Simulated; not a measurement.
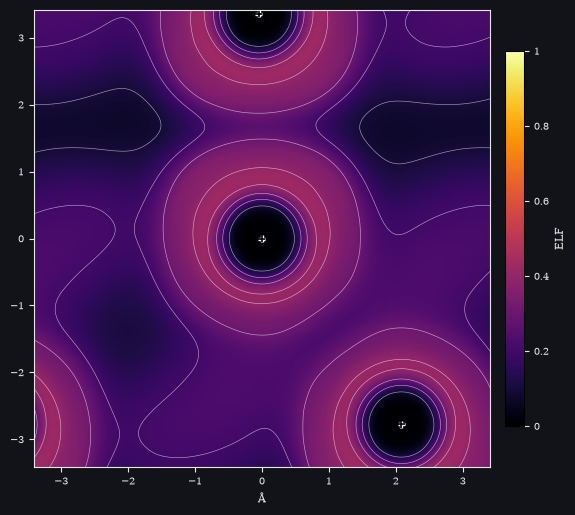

The electron localisation function on a plane through atoms (crosses mark nuclei in the plane).

The calculation used Kohn-Sham DFT of a periodic cell, PBEsol, built-in PAW.

Candidates:
A. Te4Pt3, a = 3.99 Å, b = 3.99 Å, c = 12.02 Å, α = 80.45°, β = 80.45°, γ = 60.00°. Space group P1; changed on purpose from its base cell (atoms moved at random by about 0.05 A); not relaxed (largest force 0.8 eV/Å).
B. Pb, a = 6.12 Å, b = 3.52 Å, c = 6.49 Å, α = 90.00°, β = 109.14°, γ = 90.00°. Space group C2/m; a structure from a database of computed crystals, not necessarily the ambient phase; computed pressure about −2 GPa in this cell.
C. Cs2InAgCl6, a = 7.40 Å, b = 7.40 Å, c = 7.40 Å, α = 60.00°, β = 60.00°, γ = 60.00°. Space group P1; changed on purpose from its base cell (atoms moved at random by about 0.05 A); not relaxed (largest force 0.6 eV/Å).

Question: Which system is this?

Answer: Candidate B: Pb on the (010) plane of the conventional cell, which holds Pb. Pb–Pb (3.36 Å): the ELF is about 0.25 at the midpoint (no shared electron pair shows on this line). Pb–Pb (3.47 Å): the ELF is about 0.25 at the midpoint: no localised pair shows between them.

Run times: 3 timed runs behind this (PBEsol single point; inputs of 2 to 10 atoms) took 6.1 to 45 s of wall time each, on 1 to 4 threads of various AMD EPYC and Intel Xeon processors. The hosts were shared, so the times are rough. The program was a development build.
